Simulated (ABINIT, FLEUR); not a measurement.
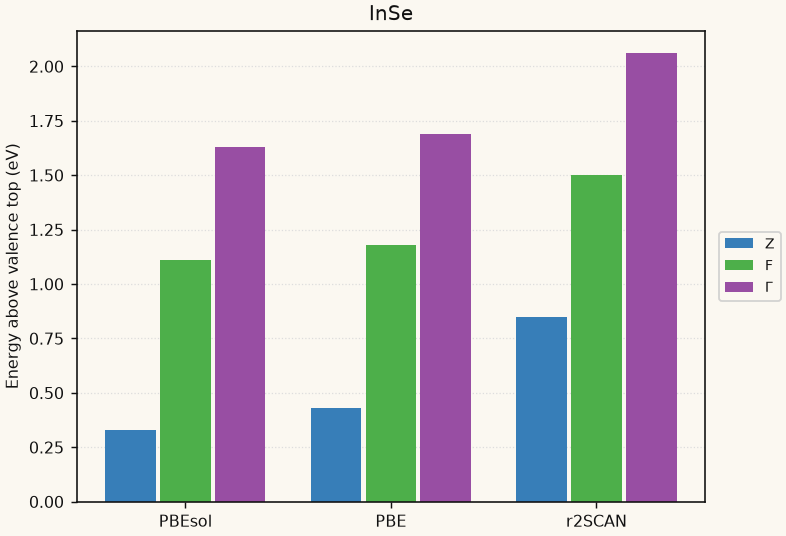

Lowest conduction level at each named k point, counted from the valence-band top at Z, by several methods on one cell of InSe, space group R3m (No. 160), 4 atoms in the primitive cell; a = 4.000 Å, c = 25.320 Å (hexagonal axes). All runs are without spin-orbit coupling and carry no moments. In reduced coordinates of the cell that was run, Z is (0.5, 0.5, 0.5) and F is (0.5, 0.5, 0).

| method | program | Z (eV) | F (eV) | Γ (eV) |
| --- | --- | --- | --- | --- |
| PBEsol | ABINIT | 0.33 | 1.11 | 1.63 |
| PBE | ABINIT | 0.43 | 1.18 | 1.69 |
| r2SCAN | FLEUR | 0.85 | 1.50 | 2.06 |

Estimate the TB-mBJ values. It was run as: TB-mBJ, JTH PAW LDA v2.0, 6×6×6 k mesh, 707 eV cutoff, Fermi-Dirac smearing of 0.05 eV (ABINIT 10.8.3 (patched build)).

Answer. A meta-GGA of this kind opens the gap over the LDA and GGA values shown, the highest of which is 0.43 eV (PBE) at Z. TB-mBJ gives 1.18 eV at Z, 1.80 eV at F and 2.17 eV at Γ, which is +0.75 eV from PBE at Z.

Does TB-mBJ shift these levels rigidly from PBE?

Answer. The shifts are +0.75 eV at Z, +0.62 eV at F and +0.48 eV at Γ, and at points that aren't plotted +0.60 eV (L): over the named points that both runs hold, a spread of 0.27 eV on a mean of 0.61 eV, so one shift doesn't describe them.

How do the methods rank at Z?

Answer. From low to high: PBEsol 0.33, PBE 0.43, r2SCAN 0.85, TB-mBJ 1.18 eV.

Settings. PBEsol: PseudoDojo NC SR PBEsol v0.4.1 standard, 6×6×6 k mesh, 1061 eV cutoff, Fermi-Dirac smearing of 0.05 eV (ABINIT 10.8.3 (patched build)). PBE: PseudoDojo NC SR PBE v0.4.1 standard, 6×6×6 k mesh, 1170 eV cutoff, Fermi-Dirac smearing of 0.05 eV (ABINIT). r2SCAN: all-electron, 8×8×8 k mesh, Fermi-Dirac smearing of 0.05 eV (FLEUR).

These are four of the 7 methods that were run on this cell. The runs come from different programs and meshes, which adds differences of its own. Spin-orbit coupling is left out, which matters for In and Se. LDA, GGA and most meta-GGA functionals understate gaps. r2SCAN: the meta-GGA is that of a development version, with a GGA for the radial functions and cores and without core tails. TB-mBJ: the constant c of TB-mBJ comes from the pseudo density here, which moves gaps by up to 0.3 eV between sets of potentials. TB-mBJ: the PAW data sets were made with another functional. In reduced coordinates of the cell that was run, L is (0.5, 0, 0).

Wall time of the runs with 4 atoms in the input, where recorded: PBEsol single point, 7.2 min on 4 MPI ranks of Intel Xeon Platinum 8488C (Sapphire Rapids); PBE single point, 9.7 min on 4 MPI ranks of Arm Neoverse V1. Launch command: `mpirun --bind-to none -np 4 abinit run.abi > log 2>&1`. Each time covers all that its run computed. The hosts were shared with other jobs, which can slow a run.
